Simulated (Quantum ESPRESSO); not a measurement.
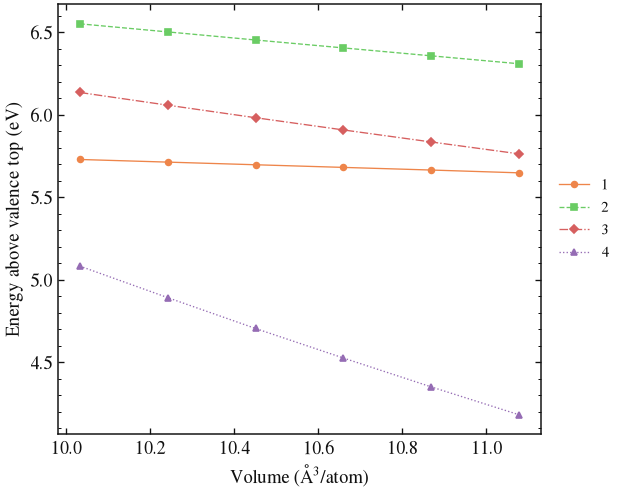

Lowest conduction level at each named k point, counted from the valence-band top at Γ. The curves are numbered.

System: wurtzite AlN, space group P6_3mc (No. 186), 4 atoms in the cell. The cell is scaled at fixed shape and fractional positions. At 10.66 Å³/atom, a = 3.134 Å, c = 5.014 Å (hexagonal axes). Quantum ESPRESSO; r2SCAN, SG15 PBE 1.2, no spin polarisation, no spin-orbit coupling, 6×6×4 k mesh, 1197 eV cutoff.

Question: Which curve belongs to which k point: K, L, M and Γ?

Answer: 1 is K; 2 is M; 3 is L; 4 is Γ. Γ falls by 0.90 eV, K falls by 0.08 eV, L falls by 0.38 eV and M falls by 0.24 eV.

Question: Which of these conduction levels is lowest, and does that change?

Answer: The lowest is the one at Γ, over the whole range, so among these points the gap stays direct.

The potentials were made for another functional. LDA, GGA and most meta-GGA functionals understate gaps.

Time and hardware: 6 timed runs behind this (r2SCAN single point; inputs of 4 atoms) took 2.2 to 2.4 min of wall time each (median 2.2 min), on 2 MPI ranks of Arm Neoverse V2. Launch command: `OMP_NUM_THREADS=1 mpirun -n 2 pw.x -nk 2 -in pw.in > pw.out`. The hosts were shared with other jobs. The version of Quantum ESPRESSO was 7.5.
